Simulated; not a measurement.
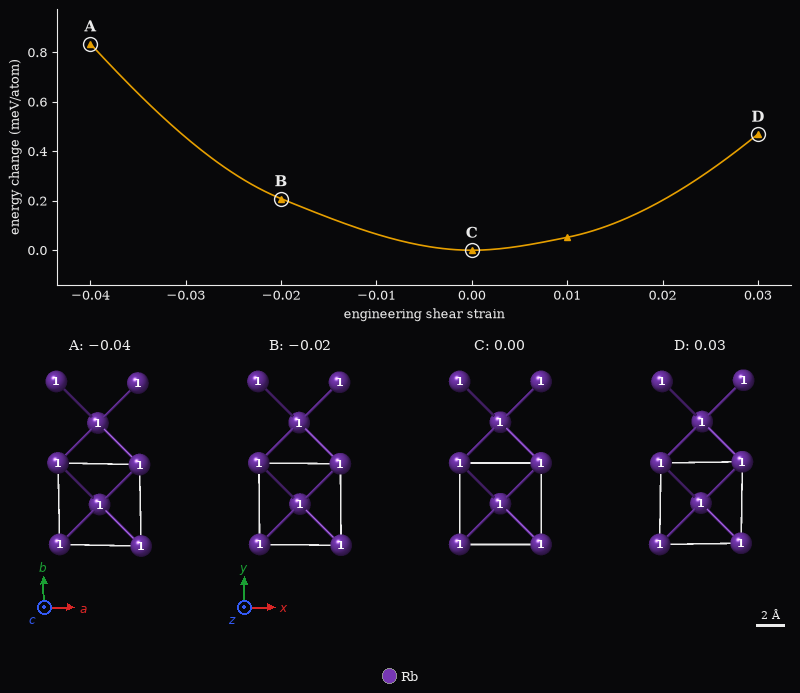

A crystal of Rb (I4/mmm): the cell is strained in shear in the xy plane, with the atoms kept at their fractional coordinates. x, y and z are the Cartesian axes of the input. The lettered frames are marked on the plot. The picture is a ball-and-stick view of the conventional cell (2 times the calculation's cell), repeated 1 × 2 × 1 with one cell outlined, seen along the c axis. Lengths and directions refer to the drawn axes.

The calculation used an electronic-structure code, DFT PBEsol, scalar-relativistic, plane waves, PAW. Settings: plane-wave cutoff 420 eV; k-point mesh 12 × 12 × 12; occupations gaussian; smearing width 0.15 eV; no spin polarisation. Energies (free energies at the smearing named) are counted from the cell as listed in its source, which wasn't relaxed.

Read off the main features of the energy profile.

The lowest computed point lies at the strain 0.00 (0.00 meV/atom). The end points stand at 0.83 meV/atom (−0.04) and 0.47 meV/atom (0.03). The curvature at zero strain, (1/V) d²E/dε², is about 1.8 GPa; it is C₆₆ with clamped ions. The distortion takes the space group from I4/mmm to Fmmm. At the strain −0.04 the cell of the drawing goes a 5.909 → 5.910 Å, b 5.909 → 5.910 Å, γ 90.0° → 92.3°.

Time and hardware: 5 of the runs behind this (PBEsol single point) needed 8.7 to 15 s of wall time each (median 14 s), on one thread (processor not recorded). Launch command: `dft run input.yaml --threads 1 --pin off --max-ram 1228MiB --backend cpu --events-out ev --progress --plain --runs-dir out`. The program was a development build.
